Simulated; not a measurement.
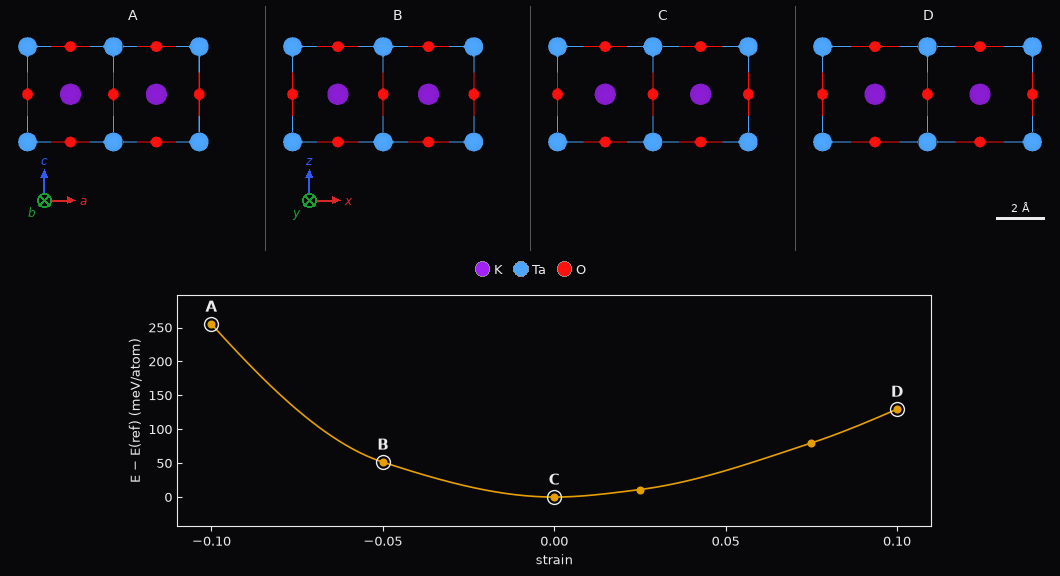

A scan of crystalline KTaO₃ (Pm-3m): the cell is strained along x alone, with the atoms kept at their fractional coordinates. x, y and z are the Cartesian axes of the input. The lettered frames are marked on the plot. Style: ball-and-stick. Shown: the cell of the calculation, repeated 2 × 1 × 1 with one cell outlined, along the b axis.

These are results of an electronic-structure code, DFT PBEsol, scalar-relativistic, plane waves, PAW, not measurements. (plane-wave cutoff 420 eV; k-point mesh 8 × 8 × 8; occupations gaussian; smearing width 0.05 eV; no spin polarisation). Energies (free energies at the smearing named) are counted from the cell as listed in its source, which wasn't relaxed.

Describe the profile.

Answer. The lowest computed point lies at the strain 0.00 (0.0 meV/atom). The distortion takes the space group from Pm-3m to P4/mmm. At the strain −0.10 the cell of the drawing goes a 3.988 → 3.589 Å.

Cost: 6 of the runs behind this (PBEsol single point; inputs of 5 atoms) took 4.9 to 13 s of wall time each (median 8.2 s), on one thread (processor not recorded). The program was a development build.
